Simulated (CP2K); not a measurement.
**Energy of PbTe along an even scaling of the cell**

System: PbTe (Fm-3m, 2 atoms in the cell).
Method: Kohn-Sham DFT of a periodic cell, r2SCAN, GTH-SCAN with UZH-TZVP basis, no spin polarisation (CP2K 2026.2).

The 6 runs differ only in the geometry, by an even scaling of the cell at fixed fractional positions. The structure derives from an entry of the Crystallography Open Database.

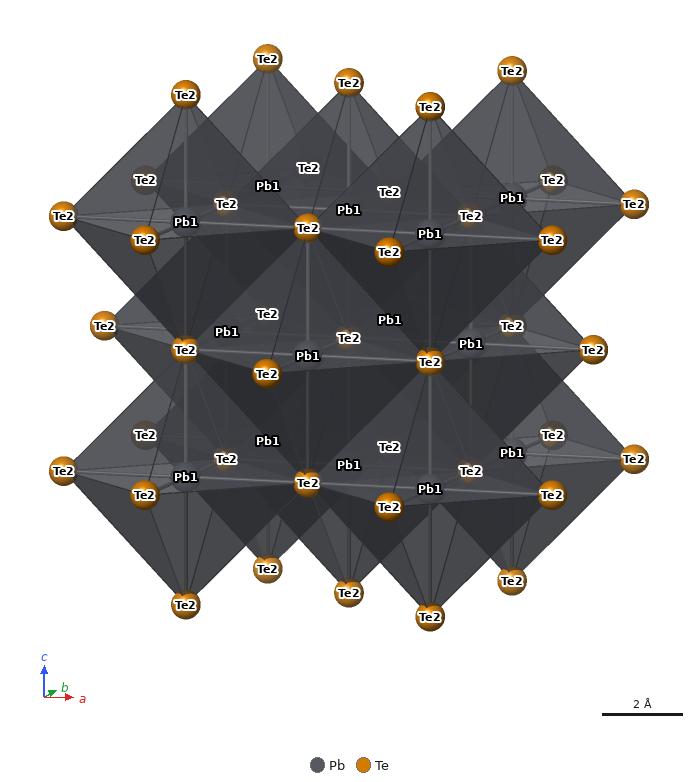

Figure 1. The structure of run 4 (polyhedral view of the cell 4 times as large as that of the calculation, set on its symmetry axes, seen slightly off an axis; polyhedra are completed across the faces of the cell; atoms are numbered from 1 in the order of the input). An atom can appear more than once, as a periodic image.

## Input of run 4
```
&GLOBAL
  PROJECT tepb_eos
  RUN_TYPE ENERGY_FORCE
  PRINT_LEVEL LOW
&END GLOBAL
&FORCE_EVAL
  METHOD QS
  STRESS_TENSOR ANALYTICAL
  &DFT
    BASIS_SET_FILE_NAME BASIS_MOLOPT_UZH
    POTENTIAL_FILE_NAME POTENTIAL_UZH
    WFN_RESTART_FILE_NAME previous-RESTART.kp
    &MGRID
      CUTOFF 675
      REL_CUTOFF 60
      NGRIDS 4
    &END MGRID
    &QS
      METHOD GPW
      EPS_DEFAULT 1.0E-9
    &END QS
    &KPOINTS
      SCHEME MONKHORST-PACK 7 7 7
      GAMMA_CENTERED T
      SYMMETRY T
      SYMMETRY_BACKEND SPGLIB
    &END KPOINTS
    &SCF
      SCF_GUESS RESTART
      EPS_SCF 1.0E-6
      MAX_SCF 100
      ADDED_MOS 10
      CHOLESKY OFF
      EPS_EIGVAL 1.0E-7
      &DIAGONALIZATION ON
        ALGORITHM STANDARD
      &END DIAGONALIZATION
      &MIXING ON
        METHOD BROYDEN_MIXING
        ALPHA 0.4
        BETA 1.5
        NBUFFER 8
      &END MIXING
      &SMEAR ON
        METHOD FERMI_DIRAC
        ELECTRONIC_TEMPERATURE [K] 1160.452
      &END SMEAR
    &END SCF
    &XC
      &XC_FUNCTIONAL
        &MGGA_X_R2SCAN
        &END MGGA_X_R2SCAN
        &MGGA_C_R2SCAN
        &END MGGA_C_R2SCAN
      &END XC_FUNCTIONAL
    &END XC
    &PRINT
      &KPOINTS ON
      &END KPOINTS
      &MULLIKEN ON
      &END MULLIKEN
      &MO ON
        ENERGIES T
        OCCUPATION_NUMBERS T
        &EACH
          QS_SCF 0
        &END EACH
        ADD_LAST NUMERIC
      &END MO
    &END PRINT
  &END DFT
  &SUBSYS
    &CELL
      ABC 4.5995853259 4.5995853259 4.5995853259
      ALPHA_BETA_GAMMA 60.0000000008 60.0000000006 60.0000000005
      PERIODIC XYZ
    &END CELL
    &COORD
      Pb  0.0000000000 0.0000000000 0.0000000000
      Te  4.5995853258 2.6555718261 1.8777728462
    &END COORD
    &KIND Pb
      BASIS_SET TZVP-MOLOPT-SCAN-GTH-q4
      POTENTIAL GTH-SCAN-q4
    &END KIND
    &KIND Te
      BASIS_SET TZVP-MOLOPT-SCAN-GTH-q6
      POTENTIAL GTH-SCAN-q6
    &END KIND
    &PRINT
      &ATOMIC_COORDINATES ON
      &END ATOMIC_COORDINATES
      &CELL ON
      &END CELL
    &END PRINT
  &END SUBSYS
  &PRINT
    &FORCES ON
    &END FORCES
    &STRESS_TENSOR ON
    &END STRESS_TENSOR
  &END PRINT
&END FORCE_EVAL
```

Command:
```bash
OMP_NUM_THREADS=1 cp2k.psmp -i tepb_eos.inp -o tepb_eos.out
```

Lattice vectors (Å) and fractional positions of run 4:
```
   4.599585    0.000000    0.000000
   2.299793    3.983358    0.000000
   2.299793    1.327786    3.755546
Pb  0.000000  0.000000  0.000000
Te  0.500000  0.500000  0.500000
```

Run 5 has the same physical settings and fractional positions; its lattice vectors (Å) are:
```
   4.629454    0.000000    0.000000
   2.314727    4.009224    0.000000
   2.314727    1.336408    3.779933
```

## Results, with one run withheld

| run | volume per atom (Å³) | free energy per atom, from the lowest run given (meV) | pressure (GPa) | gap on the mesh (eV) |
| --- | --- | --- | --- | --- |
| 1 | 31.706 | 23.88 | 3.55 | 1.01 |
| 2 | 32.380 | 11.41 | 2.39 | 1.05 |
| 3 | 33.055 | 3.58 | 1.35 | 1.08 |
| 4 | 34.404 | 0.00 | −0.43 | 1.14 |
| 5 | 35.079 | ? | ? | ? |
| 6 | 35.753 | 9.87 | −1.86 | 1.19 |

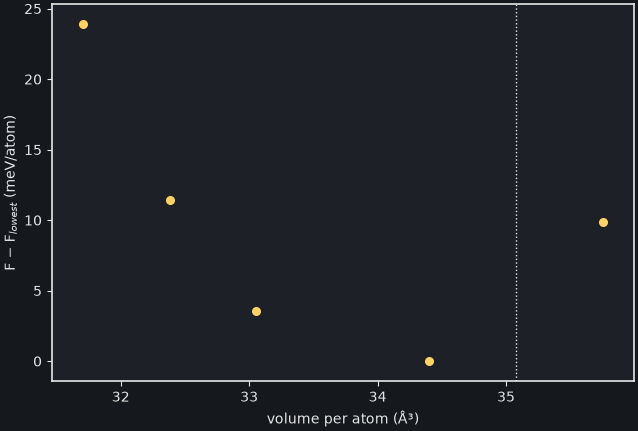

Figure 2. Free energy per atom of the runs given; the dotted line marks run 5.

What should run 5 give?

A cubic polynomial in V^(−2/3) (the Birch–Murnaghan form), fitted to the 5 runs given, misses them by under 0.01 meV per atom. With x = V^(−2/3) − 0.09641 Å⁻², it reads F = 1.1868 + 2745.3 x + 1.1322e+06 x² + 2.8708e+06 x³ (meV per atom). At run 5 it gives 3.44 meV per atom, and the run itself gives 3.43. The slope of the fit gives a pressure −dF/dV of −1.19 GPa there, and the run prints −1.19 GPa. The fit has its minimum at 34.049 Å³ per atom, where V d²F/dV² gives 42.5 GPa: the bulk modulus at this level, since symmetry fixes the shape and the positions. The gap on the mesh goes, without turning, from 1.01 eV in run 1 to 1.19 eV in run 6; run 5 has 1.16 eV. These are gaps of this functional on this mesh, which can miss the band edges; they aren't the measured gap.

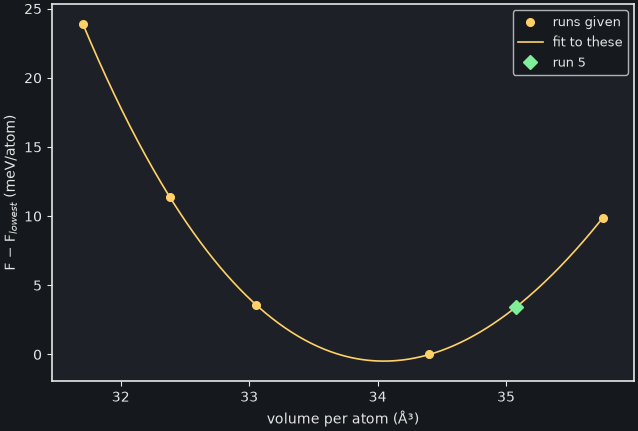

Figure 3. The fit and the withheld run.

## Some lines of the output (run 5)
```
[...]
 CELL| Volume [angstrom^3]:                                            70.157517
 CELL_REF| Volume [angstrom^3]:                                        70.157517
                        Smear method:                                FERMI_DIRAC
  Step     Update method      Time    Convergence         Total energy    Change
  Fermi energy:                                                 0.13149895390243
  Total energy:                                               -11.83760106507079
  Total energy (extrapolated to T->0):                        -11.83759415938043
 MO| E(Fermi):            0.131499 a.u.          3.578269 eV
```

Notes: Spin–orbit coupling is left out, which matters for Pb.

Timing: 6 timed runs behind this (r2SCAN single point; inputs of 2 atoms) took 13 to 26 s of wall time each (median 22 s), on one thread of Intel Xeon 6975P-C (Granite Rapids). The hosts were shared with other jobs, which can slow a run.
